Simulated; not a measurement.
```xyz
16
Lattice="4.2039 0.0000 0.0000 0.0000 2.1020 -2.1020 0.0000 8.4079 8.4079" Properties=species:S:1:pos:R:3 pbc="T T T"
Ti    0.0000    2.1020    2.1020
Ti    2.1020    4.2039    2.1020
Ti    0.0000    4.2039    4.2039
Ti    2.1020    6.3059    4.2039
Ti    0.0000    6.3059    6.3059
Ti    2.1020    8.4079    6.3059
Ti    0.0000    0.0000    0.0000
Ti    2.1020    2.1020    0.0000
N     2.1020    2.1020    2.1020
N     0.0000    4.2039    2.1020
N     2.1020    4.2039    4.2039
N     0.0000    6.3059    4.2039
N     2.1020    6.3059    6.3059
N     0.0000    8.4079    6.3059
N     2.1020    0.0000    0.0000
N     0.0000    2.1020    0.0000
```

Space group Fm-3m; computed without spin polarisation.

These are results of an electronic-structure code, DFT PBEsol, scalar-relativistic, plane waves, PAW, not measurements.

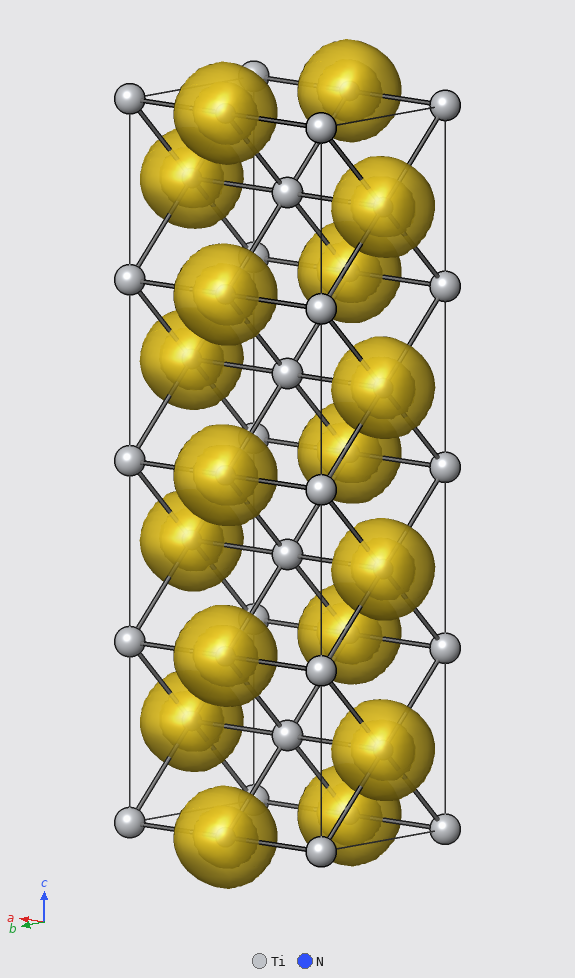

TiN. Isosurface of the ELF at 0.75 (yellow), seen at an oblique angle. Core shells and regions of very low density are left out. Sticks mark near contacts.

Question: Describe the localisation domains.

Answer: At this value the surface marks out eight regions wrapped around N (the valence shell of each), counted in one cell of 16 atoms. Any copies at cell faces, edges or corners count once. Profiles from the grid: Ti–N (2.10 Å): the ELF peaks at about 0.80 in the valence shell of N, 0.7 Å from its nucleus, and is about 0.20 at the midpoint (no shared electron pair shows on this line).

Question: Does the calculation make it a metal, or give it a gap?

Answer: It has no gap at the Fermi level in this calculation; for some compounds with open d or f shells that is a failure of the functional, or of the magnetic order tried, and not a property.

The PBEsol single point behind this (16 atoms in its input) took 1.9 min (wall time) on 2 threads of Intel Xeon Platinum 8259CL (Skylake/Cascade Lake), with a peak memory of 2.2 GiB. Launch command: `dft run input.yaml --threads 2 --pin off --max-ram 5120MiB --backend cpu --events-out ev --progress --plain --runs-dir out`. The host was shared, and the program was a development build.
